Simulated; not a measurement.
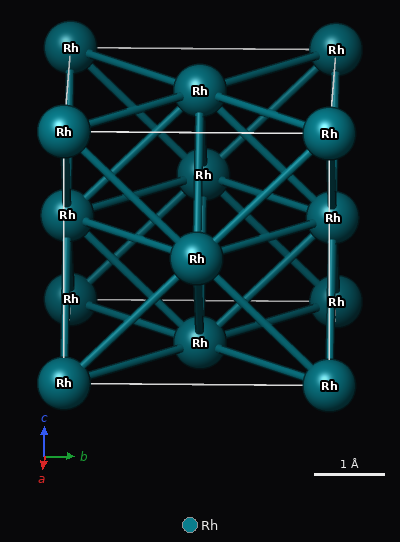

**Figure 1.** The structure as given in the input (ball-and-stick view of the cell 4 times as large as that of the calculation, set on its symmetry axes, seen at an oblique angle). An atom can appear more than once, as a periodic image.

Run report: Rh, geometry relaxation

Rh (Fm-3m, 1 atom in the cell), computed with DFT PBE+D3(BJ), scalar-relativistic, plane waves, PAW, no spin polarisation.

The structure derives from an entry of the Crystallography Open Database.

Output
```
Engine: dft, aarch64-unknown-linux-gnu
Pseudopotentials: kind: paw
Pseudopotential: Rh, paw, valence charge 17, recommended cutoff 420 eV (normal), Rh.paw
Functional definition: PBE
  parameter kappa = 0.804
  parameter beta = 0.06672455060314922
  exchange = pbe_x(kappa = kappa, mu = beta*pi^2/3)
  correlation = pbe_c(beta = beta)
Crystal: 1 atoms, lattice volume = 13.671 Å³
Basis set: ecut = 420 eV, 283 PW (Γ), exchange–correlation on 36×36×36 points (8 copies of the dense FFT grid, shifted against one another)
Bands: 13, of which v1, the nominal top of the filled ones, is band 9 counted from 1 (8 counted from 0)
Symmetry: 48 space group operations
Space group: Fm-3m (ITA 225), of the structure as read, at distance tolerance 2.4e-5 Å
k-points: 195 of 5832
Non-local potential: Rh, projectors of the file, l = 0: 3, l = 1: 2, l = 2: 2, l = 3: 1
PAW form: soft (Blöchl's): semilocal exchange-correlation on the pseudo side does not see the compensation charge
PAW one-centre angular grid: Rh, 590 points (default); XC on 64 Gauss nodes
Initial density: superposition of atomic densities (neutral atoms: chi_scale 0, normalization atom), corrected by the library's trained network
Initial wavefunctions: pseudopotential atomic-orbital guess
Functional: x = pbe(κ = 0.804, μ = 0.2195149727645171), c = pbe(β = 0.06672455060314922)
SCF iter   1: F=—  HF=-6403.534843 eV  |F-HF|=—  |Δ(HF+E_count)|=         —  Δρ=2.76e-3  dr2=2.64e-4  ethr=1.77e-3  ⟨swp⟩=5.0  Hψ=13991  notcnv=0
preconditioner: auto → none  [metal: Δε(μ)=0.008 eV  Ē_g=14.083 eV  σ=0.100 eV  W_gap=0.05  n_scr=0 (ndim 8)  ℏωp=30.1 eV  f_vac=0.000  D(μ)=1.37/eV (n_scr^D=14)]
SCF iter   2: F=—  HF=-6403.534993 eV  |F-HF|=—  |Δ(HF+E_count)|=   1.49e-4  Δρ=1.42e-3  dr2=5.37e-5  ethr=1.55e-6  ⟨swp⟩=2.8  Hψ=5799  notcnv=0
SCF iter   3: F=—  HF=-6403.535029 eV  |F-HF|=—  |Δ(HF+E_count)|=   3.67e-5  Δρ=6.55e-4  dr2=1.18e-5  ethr=3.16e-7  ⟨swp⟩=2.0  Hψ=3413  notcnv=0
SCF iter   4: F=—  HF=-6403.535043 eV  |F-HF|=—  |Δ(HF+E_count)|=   1.39e-5  Δρ=6.54e-5  dr2=2.00e-7  ethr=6.93e-8  ⟨swp⟩=2.3  Hψ=3615  notcnv=0
iter 5 did not close the SCF: its close was put off for the readings that it lacked (scf_convergence_deferred on its scf_iter line)
SCF iter   5: F=-6403.535043 eV  HF=-6403.535043 eV  |F-HF|=1.33e-9  |Δ(HF+E_count)|=   5.81e-8  Δρ=1.08e-5  dr2=4.04e-9  ethr=1.18e-9  ⟨swp⟩=2.6  Hψ=3613  notcnv=0
SCF iter   6: F=-6403.535043 eV  HF=-6403.535043 eV  |F-HF|=8.82e-11  |Δ(HF+E_count)|=  7.90e-10  Δρ=1.74e-6  dr2=1.75e-10  ethr=2.38e-11  ⟨swp⟩=5.0  Hψ=13411  notcnv=0
SCF 1 converged in 6 iterations: F = -6403.535043 eV  dr2 = 1.75e-10
  greatest PAW one-centre occupation: 1.000 electrons in one spin orbital (limit 2), on the Rh atom at site 0 (counted from 0), in its partial waves of l = 0
relax step   1: F+E_penalty+E_count = -6403.53504327 eV  Δ(F+E_penalty+E_count) = +0.000e0 eV  max|allowed force component| = 0.000e0 eV/Å  Δτ_max = 0.0000 Å  P = -0.517 GPa  Ω = 13.671 Å³  (6 SCF iters, dr2 threshold 1.00e-7 eV, accepted)
Crystal: 1 atoms, lattice volume = 13.626 Å³
Initial density: handed on by an earlier stage of this run
Initial wavefunctions: those handed on with the density
iter 1 solved again at ethr=6.30e-8 eV; its pass at ethr=3.10e-3 eV (dr2=1.07e-5 eV) is discarded
SCF iter   1: F=—  HF=-6403.535092 eV  |F-HF|=—  |Δ(HF+E_count)|=         —  Δρ=3.08e-4  dr2=1.13e-5  ethr=6.30e-8  ⟨swp⟩=2.0  Hψ=16400  notcnv=0
preconditioner: auto → none  [metal: Δε(μ)=0.010 eV  Ē_g=14.117 eV  σ=0.100 eV  W_gap=0.06  n_scr=0 (ndim 8)  ℏωp=30.2 eV  f_vac=0.000  D(μ)=1.36/eV (n_scr^D=14)]
SCF iter   2: F=—  HF=-6403.535091 eV  |F-HF|=—  |Δ(HF+E_count)|=   8.20e-7  Δρ=1.49e-4  dr2=1.24e-6  ethr=6.30e-8  ⟨swp⟩=2.2  Hψ=3594  notcnv=0
SCF iter   3: F=—  HF=-6403.535091 eV  |F-HF|=—  |Δ(HF+E_count)|=   1.95e-7  Δρ=6.35e-5  dr2=1.77e-7  ethr=7.27e-9  ⟨swp⟩=2.7  Hψ=3991  notcnv=0
SCF iter   4: F=-6403.535091 eV  HF=-6403.535091 eV  |F-HF|=1.24e-9  |Δ(HF+E_count)|=   5.66e-8  Δρ=6.69e-6  dr2=1.47e-9  ethr=5.88e-10  ⟨swp⟩=7.0  Hψ=12305  notcnv=0
SCF 2 converged in 4 iterations: F = -6403.535091 eV  dr2 = 1.47e-9
relax step   2: F+E_penalty+E_count = -6403.53509132 eV  Δ(F+E_penalty+E_count) = -4.805e-5 eV  max|allowed force component| = 0.000e0 eV/Å  Δτ_max = 0.0000 Å  P = +0.413 GPa  Ω = 13.626 Å³  energy of the carried Pulay correction = +3.291e-5 eV  (4 SCF iters, dr2 threshold 1.00e-7 eV, accepted)
Crystal: 1 atoms, lattice volume = 13.646 Å³
iter 1 solved again at ethr=1.18e-8 eV; its pass at ethr=3.10e-3 eV (dr2=2.01e-6 eV) is discarded
SCF iter   1: F=—  HF=-6403.535101 eV  |F-HF|=—  |Δ(HF+E_count)|=         —  Δρ=1.34e-4  dr2=2.17e-6  ethr=1.18e-8  ⟨swp⟩=2.0  Hψ=16390  notcnv=0
preconditioner: auto → none  [metal: Δε(μ)=0.010 eV  Ē_g=14.102 eV  σ=0.100 eV  W_gap=0.06  n_scr=0 (ndim 8)  ℏωp=30.2 eV  f_vac=0.000  D(μ)=1.36/eV (n_scr^D=14)]
SCF iter   2: F=—  HF=-6403.535102 eV  |F-HF|=—  |Δ(HF+E_count)|=   9.66e-7  Δρ=6.38e-5  dr2=2.34e-7  ethr=1.18e-8  ⟨swp⟩=2.3  Hψ=3697  notcnv=0
SCF iter   3: F=-6403.535102 eV  HF=-6403.535102 eV  |F-HF|=7.62e-9  |Δ(HF+E_count)|=   4.26e-8  Δρ=2.66e-5  dr2=3.11e-8  ethr=5.88e-10  ⟨swp⟩=7.6  Hψ=14698  notcnv=0
SCF 3 converged in 3 iterations: F = -6403.535102 eV  dr2 = 3.11e-8
relax step   3: F+E_penalty+E_count = -6403.53510238 eV  Δ(F+E_penalty+E_count) = -1.106e-5 eV  max|allowed force component| = 0.000e0 eV/Å  Δτ_max = 0.0000 Å  P = -0.002 GPa  Ω = 13.646 Å³  energy of the carried Pulay correction = +1.831e-5 eV  (3 SCF iters, dr2 threshold 1.00e-7 eV, accepted)
Initial wavefunctions: pseudopotential atomic-orbital guess (no wavefunctions were taken with the density)
iter 1 solved again at ethr=1.47e-8 eV; its pass at ethr=3.10e-3 eV (dr2=2.50e-6 eV) is discarded
SCF iter   1: F=—  HF=-6403.535084 eV  |F-HF|=—  |Δ(HF+E_count)|=         —  Δρ=2.64e-5  dr2=2.96e-8  ethr=1.47e-8  ⟨swp⟩=3.0  Hψ=21004  notcnv=0
SCF iter   2: F=—  HF=-6403.535085 eV  |F-HF|=—  |Δ(HF+E_count)|=   1.59e-6  Δρ=1.35e-5  dr2=6.62e-9  ethr=1.74e-10  ⟨swp⟩=1.6  Hψ=3248  notcnv=0
SCF iter   3: F=—  HF=-6403.535085 eV  |F-HF|=—  |Δ(HF+E_count)|=   4.46e-9  Δρ=3.84e-6  dr2=1.80e-9  ethr=3.89e-11  ⟨swp⟩=2.7  Hψ=4316  notcnv=0
SCF iter   4: F=-6403.535085 eV  HF=-6403.535085 eV  |F-HF|=5.46e-12  |Δ(HF+E_count)|=  5.48e-10  Δρ=3.42e-7  dr2=3.39e-12  ethr=1.00e-12  ⟨swp⟩=4.4  Hψ=11875  notcnv=0
SCF 4 converged in 4 iterations: F = -6403.535085 eV  dr2 = 3.39e-12
relax step   4: F+E_penalty+E_count = -6403.53508527 eV  Δ(F+E_penalty+E_count) = +1.710e-5 eV  max|allowed force component| = 0.000e0 eV/Å  Δτ_max = 0.0000 Å  P = -0.001 GPa  Ω = 13.646 Å³  stress off target by 1.22e-3 GPa  SCF on the basis re-selected at this cell (its energy is not comparable with the rows above)  (4 SCF iters)
```

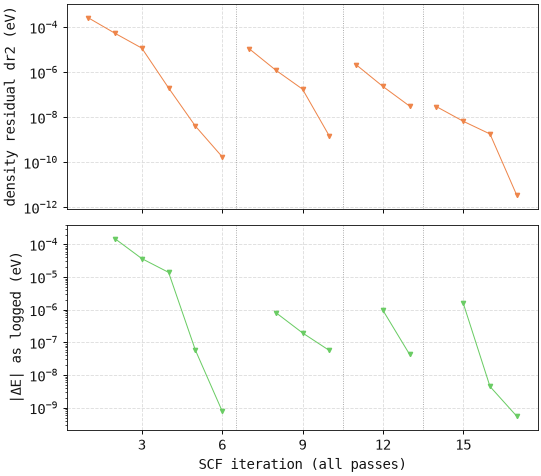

**Figure 2.** Convergence of the self-consistent field: density residual dr2 and size of the energy change against the SCF iteration. The dotted lines part the SCF passes of the relaxation: geometry steps, rejected trials and re-solves on a re-selected basis. The passes take 6, 4, 3 and 4 iterations.

```
basis re-selected at this cell: Δ(F+E_penalty+E_count) = +1.710e-5 eV, ΔP = +0.001 GPa vs the last step (what re-selecting the basis moved, of the pressure what is left beyond the Pulay correction that the steps carried, after the strain that the cell walked since its last selection, with what the two solves' SCF thresholds leave and, on support functions, any second-order correction that the steps lacked; it is no measure of the basis error at this ecutwfc). This SCF's stress stands 1.22e-3 GPa from its target on what of the cell is left free (relax.cell.stress_tol is 5.00e-2 GPa) and its largest allowed force component is 0.00e0 eV/Å (relax.f_tol is 5.00e-3 eV/Å): within both
SCF converged after 4 iterations
Free energy (F): -6403.535085 eV
Harris-Foulkes:  -6403.535085 eV  (|F-HF|=5.46e-12)
Internal energy: -6403.528282 eV  (E = F + TS)
E sigma→0 (E₀):  -6403.531684 eV
Entropy (-TS):   -0.006803 eV (-6.803 meV/atom)
Fermi energy:    22.614218 eV
--- Per-component energies (eV) ---
  E_band       = -82.065575
  E_kinetic    = 573.791899
  E_local      = -1554.049638  (includes V_loc(G=0)·N_el)
  E_nonlocal   = 354.486650
  E_hartree    = 546.830522
  E_xc         = -222.164090
  E_vxc        = -278.934981  (∫ρ·V_xc dr)
  E_paw        = -3586.872916  (= ΣΔE_a)
  E_vpaw       = -271.021408  (= ΣTr[D̂ρ^β])
  E_aug_tail   = 0.000837  (compensation charges beyond the density's cutoff)
  E_ewald      = -2514.898998
  E_disp       = -0.652547  (pairwise vdW)
  E_smearing   = -0.006803  (= −TS)
  E_closure    = -0.000000  (closes the sum)
  Σ components = -6403.535085   (vs F -6403.535085, Δ=0.00e0)
--- Forces (eV/Å), atoms counted from 1 ---
  atom   1  Rh    -0.00000000     0.00000000     0.00000000
  max |Σ_I F_I| component: 5.34e-32 eV/Å
--- Stress (GPa, compression-positive) ---
       -0.001222      -0.000000      -0.000000
       -0.000000      -0.001222      -0.000000
       -0.000000      -0.000000      -0.001222
  P = ⅓ Tr σ = -0.0012 GPa (-0.012 kbar)
--- Band table (eV; the first three rows and the last of 195) ---
  k-point 0: bands = ["-56.2999", "-23.7579", "-23.7579", "-23.7579", "14.5896", "19.4888", "19.4888", "19.4888", "21.5993", "21.5993", "38.4027", "43.7757", "43.7757"]
  k-point 1: bands = ["-56.2964", "-23.7814", "-23.7611", "-23.7611", "14.7152", "19.4328", "19.5384", "19.5384", "21.5714", "21.5714", "38.5838", "43.1208", "43.9595"]
  k-point 2: bands = ["-56.2863", "-23.8487", "-23.7702", "-23.7702", "15.0753", "19.2928", "19.6680", "19.6680", "21.5115", "21.5115", "39.0700", "41.7300", "44.4893"]
  k-point 194: bands = ["-56.1444", "-24.2905", "-24.2154", "-24.0419", "17.4697", "18.3182", "19.2494", "21.4552", "23.6105", "31.5196", "33.0085", "33.9348", "35.3379"]
--- Relaxed structure (3 steps of the walk, 3 accepted, 1 SCFs on fresh bases) ---
  F+E_penalty+E_count = -6403.53508527 eV   max|allowed force component| = 0.000e0 eV/Å   (the final SCF, on the basis selected at the relaxed cell)
  cell:  # Å, volume = 13.6463 Å³
    - [-4.458450528783642e-34, 1.8966857389288876, 1.8966857389288876]
    - [1.8966857389288876, 8.27997955345533e-35, 1.8966857389288876]
    - [1.8966857389288876, 1.8966857389288876, -1.2101508578127028e-34]
  atoms:
    - { symbol: Rh, position: [0.0, 0.0, 0.0] }
```

Trajectory as extended XYZ (Å, eV, eV/Å), 4 frames, from step=1 to step=4
```
1
Lattice="0.0000 1.8979 1.8979 1.8979 0.0000 1.8979 1.8979 1.8979 0.0000" Properties=species:S:1:pos:R:3:forces:R:3 step=1 energy=-6403.53504 pressure_GPa=-0.52
Rh    0.0000    0.0000    0.0000    0.0000   0.0000   0.0000
1
Lattice="0.0000 1.8958 1.8958 1.8958 0.0000 1.8958 1.8958 1.8958 0.0000" Properties=species:S:1:pos:R:3:forces:R:3 step=2 energy=-6403.53509 pressure_GPa=0.41
Rh    0.0000    0.0000    0.0000    0.0000   0.0000   0.0000
1
Lattice="0.0000 1.8967 1.8967 1.8967 0.0000 1.8967 1.8967 1.8967 0.0000" Properties=species:S:1:pos:R:3:forces:R:3 step=3 energy=-6403.53510 pressure_GPa=-0.00
Rh    0.0000    0.0000    0.0000    0.0000   0.0000   0.0000
1
Lattice="0.0000 1.8967 1.8967 1.8967 0.0000 1.8967 1.8967 1.8967 0.0000" Properties=species:S:1:pos:R:3:forces:R:3 step=4 energy=-6403.53509 pressure_GPa=-0.00
Rh    0.0000    0.0000    0.0000    0.0000   0.0000   0.0000
```

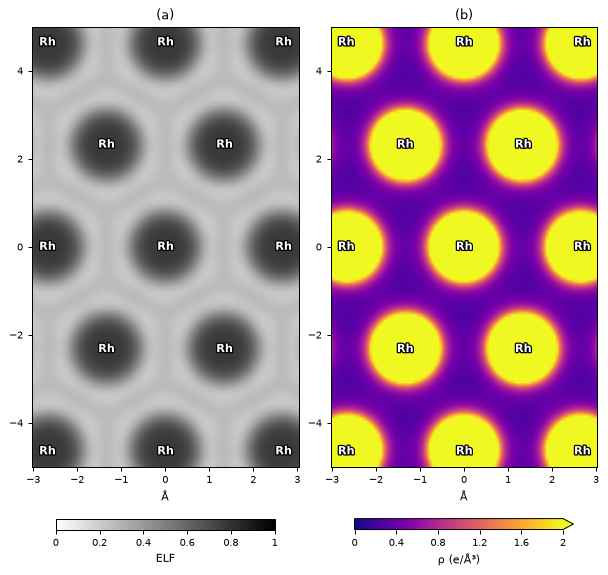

**Figure 3.** (a) ELF; (b) valence pseudo-density on the (111) plane of the conventional cell. Rh–Rh (2.68 Å): the density is about 0.38 e/Å³ at the midpoint; the ELF is about 0.25 at the midpoint (no localised pair between them). Away from the nuclei the density in this plane falls to 0.28 e/Å³ at its lowest. The strong features right at Rh lie inside the PAW spheres (semicore, d or f shells) and say nothing about bonding. The plotted fields are those of the smooth pseudo-waves, so they aren't physical inside the PAW spheres.

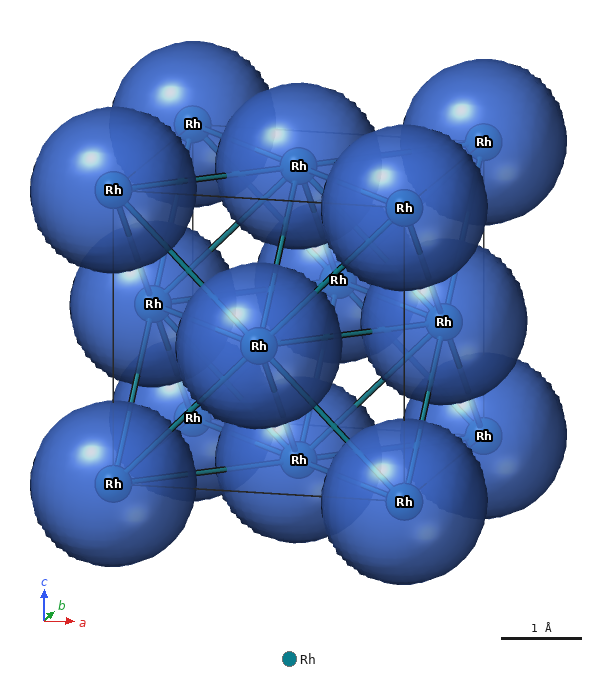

**Figure 4.** Isosurface of the valence pseudo-density at 0.6 e/Å³ (blue), seen slightly off an axis. Sticks mark near contacts. The outline is the cell set on symmetry axes. At this value the density breaks into separate islands; it holds about 80 % of the electrons treated as valence (semicore included). It is pinched off along the Rh–Rh (2.68 Å) contacts. On the grid the lowest density along these lines, outside the cores, is 0.37 e/Å³ (Rh–Rh, 2.68 Å).

This output came from the following input.

The input
```yaml
crystal:
  lattice:
    - [0.0, 1.89785, 1.89785]
    - [1.89785, 0.0, 1.89785]
    - [1.89785, 1.89785, 0.0]
  atoms:
    - { symbol: Rh, position: [0.0, 0.0, 0.0] }
basis:
  ecutwfc: 420
kpoints:
  mp_grid: { grid: [18, 18, 18] }
hamiltonian:
  xc: pbe
  dispersion: d3bj
scf:
  occupations: { method: gaussian, width: 0.1 }
output:
  forces: true
  stress: true
  eigenvalues: true
  write_density: true
  write_potential: true
  elf: true
  volumetric_format: npy
relax:
  adjacent_minimum: "off"
  f_tol: 0.005
  max_steps: 80
  cell: { stress_tol: 0.05 }
```

Command:
```bash
dft run input.yaml --threads 4 --pin off --max-ram 10240MiB --backend cpu --events-out ev --progress --plain --runs-dir out
```

Key numbers

| quantity | value |
| --- | --- |
| outcome | converged |
| space group (tolerance 0.01 Å) | Fm-3m (225) |
| electrons treated | 17 |
| free energy | −6403.5351 eV |
| Fermi energy | 22.614 eV |
| gap on the k-point mesh | none (metallic) |
| pressure | 0.00 GPa |
| final volume | 13.65 Å³ |
| largest force (length of the vector) at the end | under 0.001 eV/Å |
| final cell | a = 2.682 Å, b = 2.682 Å, c = 2.682 Å, α = 60.00°, β = 60.00°, γ = 60.00° |
| hardware | 4 threads of Arm Neoverse N1, 54 GiB of memory available, shared host |
| wall time | 4.4 s (CPU time 15 s) |
| peak memory | 0.32 GiB |
